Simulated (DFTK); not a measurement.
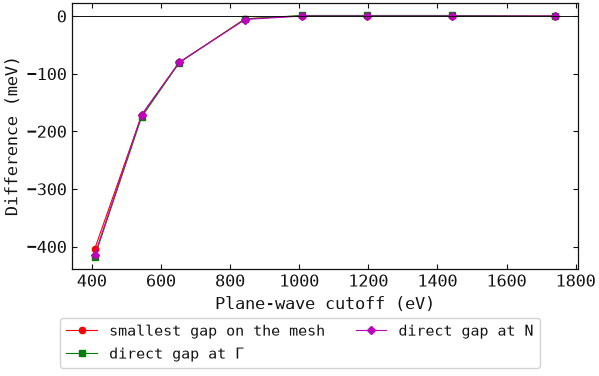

Gaps of NaCl, space group P-1, 2 atoms in the cell, cell strained at random (a = 3.54 Å, b = 3.50 Å, c = 3.47 Å, α = 90.92°, β = 90.25°, γ = 88.93°) as the plane-wave cutoff is raised, all else fixed. The plot shows differences from the last run. In reduced coordinates of the cell that was run, N is (0.5, 0.5, 0). Method: PBE, dojo.nc.sr.pbe.v0_4_1.standard.upf (PBE), no spin polarisation, no spin-orbit coupling, 4×4×4 k mesh, Fermi-Dirac smearing of 0.15 eV (DFTK).

Which plane-wave cutoff is enough for 10 meV?

Answer. The smallest gap on the mesh starts −405 meV from the last run and stays within 10 meV of it from 843.6 eV on. The direct gap at Γ starts −418 meV from the last run and stays within 10 meV of it from 843.6 eV on. The direct gap at N starts −415 meV from the last run and stays within 10 meV of it from 843.6 eV on.

| plane-wave cutoff | smallest gap on the mesh (eV) | direct gap at Γ (eV) | direct gap at N (eV) |
| --- | --- | --- | --- |
| 408.2 eV | 3.508 | 3.952 | 5.004 |
| 544.2 eV | 3.740 | 4.195 | 5.248 |
| 653.1 eV | 3.832 | 4.289 | 5.339 |
| 843.6 eV | 3.907 | 4.365 | 5.413 |
| 1007 eV | 3.913 | 4.371 | 5.419 |
| 1197 eV | 3.912 | 4.371 | 5.419 |
| 1442 eV | 3.912 | 4.371 | 5.419 |
| 1742 eV | 3.912 | 4.370 | 5.419 |

The k mesh is coarse (spacing up to 0.45 Å⁻¹), so the values aren't converged. LDA, GGA and most meta-GGA functionals understate gaps. The cell comes from a database of computed structures, and whether it is the stable form of this composition wasn't checked.

Cost: 8 timed runs behind this took 4.7 to 42 s of wall time each (median 17 s), on one thread of AMD EPYC 9R45 (Zen 5). Launch command: `julia --threads=1 run.jl`. The hosts were shared with other jobs.
